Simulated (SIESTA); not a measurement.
# TiCo: 7 runs along one coordinate

System: TiCo (Pm-3m, 2 atoms in the cell).
Method: Kohn-Sham DFT of a periodic cell, PBEsol, PseudoDojo 0.4 standard, converted to PSML, spin-polarised (SIESTA 5.4.2).

The 7 runs differ only in the geometry, by an even scaling of the cell at fixed fractional positions. The structure derives from a Materials Project entry.

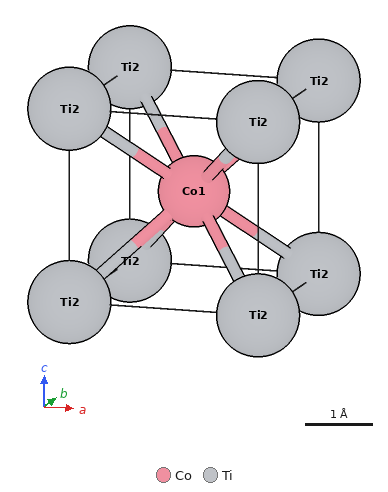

Figure 1. The structure of run 4 (ball-and-stick view of the cell of the calculation, seen slightly off an axis; atoms are numbered from 1 in the order of the input). An atom can appear more than once, as a periodic image.

## Input of run 4
```
SystemName                      TiCo
SystemLabel                     TiCo
NumberOfSpecies                 2
NumberOfAtoms                   2
%block ChemicalSpeciesLabel
  1  27 Co
  2  22 Ti
%endblock ChemicalSpeciesLabel

LatticeConstant                 1.0 Ang
%block LatticeVectors
     2.9861109900     0.0000000000     0.0000000000
     0.0000000000     2.9861109900     0.0000000000
     0.0000000000     0.0000000000     2.9861109900
%endblock LatticeVectors
AtomicCoordinatesFormat         Fractional
%block AtomicCoordinatesAndAtomicSpecies
     0.5000000000     0.5000000000     0.5000000000  1  Co
     0.0000000000     0.0000000000     0.0000000000  2  Ti
%endblock AtomicCoordinatesAndAtomicSpecies

%block kgrid.MonkhorstPack
    7   0   0  0.0
    0   7   0  0.0
    0   0   7  0.0
%endblock kgrid.MonkhorstPack
XC.Functional                   GGA
XC.Authors                      PBEsol
PAO.BasisSize                   DZP
PAO.EnergyShift                 0.003 Ry
Mesh.Cutoff                     800 Ry
Spin                            polarized
%block DM.InitSpin
    1   2.000
    2   1.000
%endblock DM.InitSpin
OccupationFunction              FD
ElectronicTemperature           0.05 eV
MaxSCFIterations                200
SCF.MustConverge                false
SCF.Mixer.Method                Pulay
SCF.Mixer.Weight                0.1
SCF.Mixer.History               10
SCF.DM.Tolerance                5.0e-05
SCF.H.Tolerance                 1.0e-03 eV
WriteForces                     true
Charge.Mulliken                 end
%block PAO.Basis
  Co 5
  n=3 0 2
    2.527 0.000
  n=4 0 2
    7.312 0.000
  n=3 1 2
    2.827 0.000
  n=4 1 1
    7.312
  n=3 2 2
    4.649 0.000
  Ti 5
  n=3 0 2
    3.151 0.000
  n=4 0 2
    8.703 0.000
  n=3 1 2
    3.568 0.000
  n=4 1 1
    8.703
  n=3 2 2
    6.267 0.000
%endblock PAO.Basis
```

Command:
```bash
siesta < TiCo.fdf > TiCo.out 2>&1
```

Run 3 differs from it as follows:
```diff
-     2.9861109900     0.0000000000     0.0000000000
-     0.0000000000     2.9861109900     0.0000000000
-     0.0000000000     0.0000000000     2.9861109900
+     2.9660693728     0.0000000000     0.0000000000
+     0.0000000000     2.9660693728     0.0000000000
+     0.0000000000     0.0000000000     2.9660693728
```

## Results, with one run withheld

| run | volume per atom (Å³) | free energy per atom, from the lowest run given (meV) | pressure (GPa) |
| --- | --- | --- | --- |
| 1 | 12.515 | 0.69 | 2.73 |
| 2 | 12.781 | 0.00 | −1.81 |
| 3 | 13.047 | ? | ? |
| 4 | 13.313 | 17.98 | −8.49 |
| 5 | 13.580 | 34.64 | −11.55 |
| 6 | 13.846 | 56.37 | −14.50 |
| 7 | 14.112 | 82.33 | −16.67 |

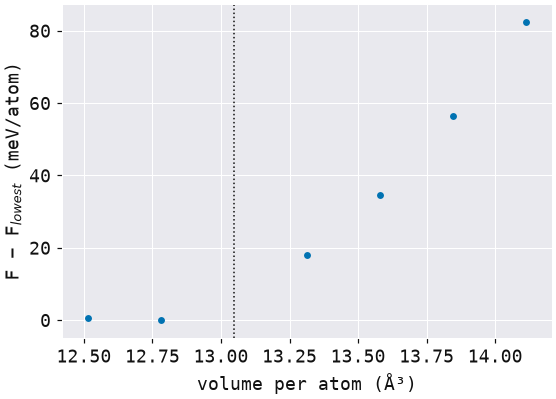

Figure 2. Free energy per atom of the runs given; the dotted line marks run 3.

What should run 3 give?

A cubic polynomial in V^(−2/3) (the Birch–Murnaghan form), fitted to the 6 runs given, misses them by at most 0.21 meV per atom. With x = V^(−2/3) − 0.17780 Å⁻², it reads F = 19.165 − 6306.9 x + 5.0595e+05 x² + 33892 x³ (meV per atom). At run 3 it gives 6.05 meV per atom, and the run itself gives 6.25. The slope of the fit gives a pressure −dF/dV of −5.37 GPa there, and the run prints −5.55 GPa. The two needn't agree exactly: the fit is approximate, and the printed stress carries an error of its own. The fit has its minimum at 12.667 Å³ per atom, where V d²F/dV² gives 193 GPa: the bulk modulus at this level, since symmetry fixes the shape and the positions.

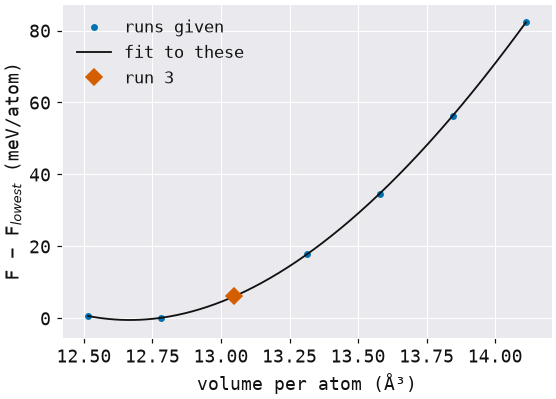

Figure 3. The fit and the withheld run.

## Some lines of the output (run 3)
```
[...]
outcell: Cell volume (Ang**3)        :     26.0942
stepf: Fermi-Dirac step function
siesta: Etot    =     -5766.254564
siesta: FreeEng =     -5766.268317
        iscf     Eharris(eV)        E_KS(eV)     FreeEng(eV)     dDmax    Ef(eV) dHmax(eV)
siesta: E_KS(eV) =            -5772.5861
siesta: E_KS - E_eggbox =     -5772.5861
siesta: Etot    =     -5772.586127
siesta: FreeEng =     -5772.598318
siesta:         Fermi =      -6.782874
siesta: Cell volume =         26.094196 Ang**3
    Orbital volume contribution        =           2.331715 eV
```

Notes: Points of doubt noted for this run: mulliken charges of long orbitals. With a small basis of atomic orbitals these values can differ much from converged plane-wave results.

Timing: 7 timed runs behind this (PBEsol single point; inputs of 2 atoms) needed 3.6 to 4.6 min of wall time each (median 4.3 min), on one thread of Intel Xeon Platinum 8259CL (Skylake/Cascade Lake). Launch command of the longest: `siesta TiCo.fdf > TiCo.out 2>&1`. The hosts were shared, so the times are rough.
